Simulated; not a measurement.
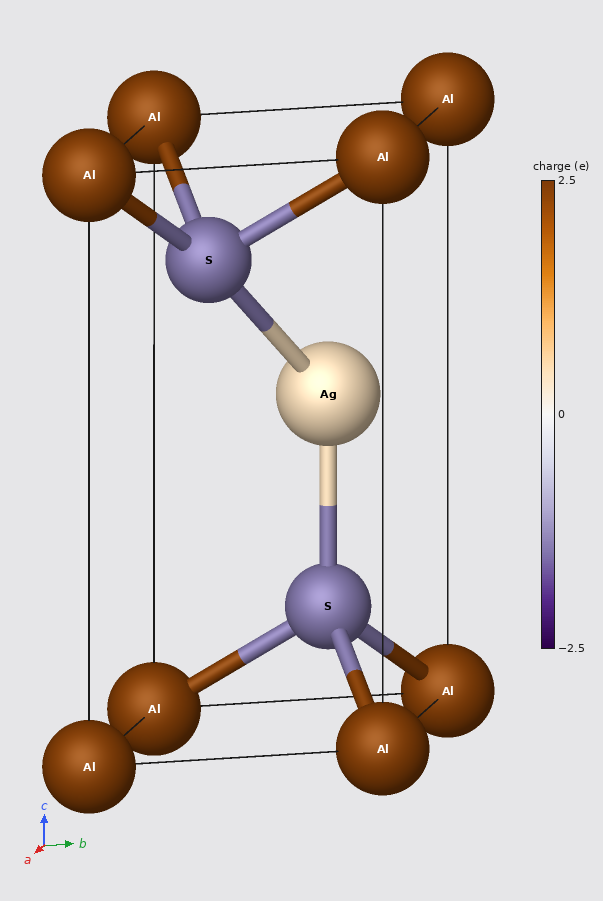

Drawn in the ball-and-stick manner and seen slightly off an axis. The simulation cell is drawn as a box. The atoms of this AlAgS$_{2}$ cell are coloured by their Bader charge.

Level of theory: DFT, PAW plane waves, r2SCAN. Settings were plane waves up to 500 eV, an 8×8×4 grid in reciprocal space, Fermi-Dirac smearing of 0.1 eV, no spin polarisation.

Give the charges by element.

Answer. Most positive: Al; most negative: S. Charges: about Al +2.4 e; Ag +0.4 e; S -1.4 e.

The model is a structure as deposited in the Crystallography Open Database, scaled to 101.9 % of the listed volume; its atoms and cell weren't optimised. It went into a calculation with the program.

At this level of theory the cell isn't at rest (force components up to 1.0 eV/Å), so its distances can differ from those at equilibrium, the more so the softer the solid.

The run behind this (4 atoms in its input) needed 53 s of wall time on one thread (processor not recorded). The program was a development build.
